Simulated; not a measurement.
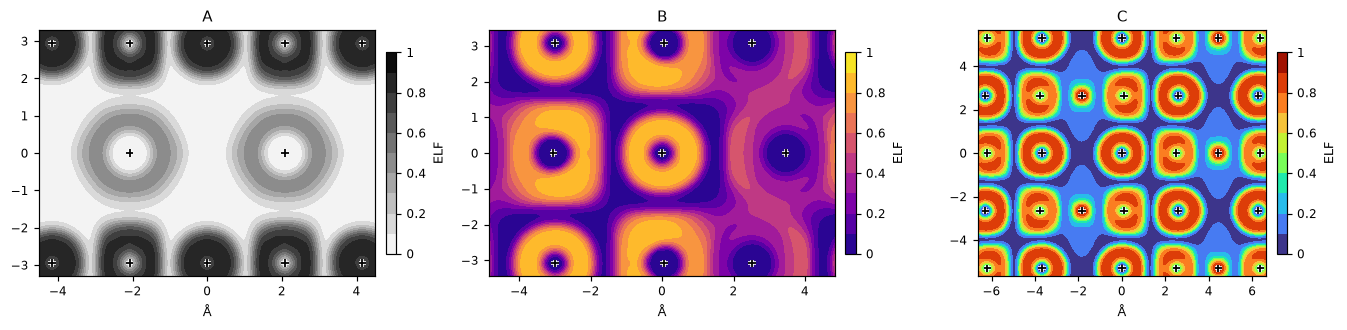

The electron localisation function of 3 systems, each on a plane through atoms (crosses mark nuclei in the plane).

Computed with DFT PBEsol, scalar-relativistic, plane waves, PAW.

System 1: Sr2CuO3, the (11̄0) plane of the conventional cell. Space group Immm; changed on purpose from its base cell (volume × 1.03, shape and atoms relaxed); computed pressure about −3 GPa in this cell; computed without spin polarisation.

System 2: SrSnP, the (110) plane of the conventional cell. Space group P4/nmm; a structure from a database of computed crystals, not necessarily the ambient phase; changed on purpose from its base cell (volume × 1.03, shape and atoms relaxed).

```
Sr Sn P
1.0
     4.36395    0.00000    0.00000
     0.00000    4.36395    0.00000
     0.00000    0.00000    8.97624
Sr Sn P
2 2 2
Direct
  0.00000 0.50000 0.66671
  0.50000 0.00000 0.33329
  0.50000 0.00000 0.94764
  0.00000 0.50000 0.05236
  0.00000 0.50000 0.32747
  0.50000 0.00000 0.67253
```

System 3: HfPbO3, the (110) plane of the conventional cell. Space group Pm-3m; a cell that goes back to a database of computed crystals (as listed there, or changed since), not necessarily the ambient phase; computed pressure about −4 GPa in this cell.

### Match each panel to its system.

Panel A is system 3, HfPbO3: the plane holds Hf, Pb and O. Hf–O (2.08 Å): the ELF peaks at about 0.85 in the valence shell of O, 0.6 Å from its nucleus, and drops to about 0.20 between the two atoms; no localised pair shows between them. Panel B is system 2, SrSnP: the plane holds Sr, Sn and P. Sn–P (2.47 Å): the ELF peaks at about 0.75 in the valence shell of P, 0.8 Å from its nucleus, and is about 0.55 at the midpoint. Panel C is system 1, Sr2CuO3: the plane holds Sr, Cu and O. Cu–O (1.93 Å): the ELF peaks at about 0.80 in the valence shell of O, 0.6 Å from its nucleus, and is about 0.25 at the midpoint; no localised pair shows between them.

Wall time of the runs: PBEsol single point (5 atoms), 1.1 s; PBEsol fixed-volume relaxation (2 runs, 6 atoms), 16 to 87 s each. They ran on 2 threads of AMD EPYC 9R45 (Zen 5). Launch command: `dft run input.yaml --threads 2 --pin off --max-ram 5120MiB --backend cpu --events-out ev --progress --plain --runs-dir out`. Each time covers all that its run computed. The hosts were shared with other jobs. The program was a development build.
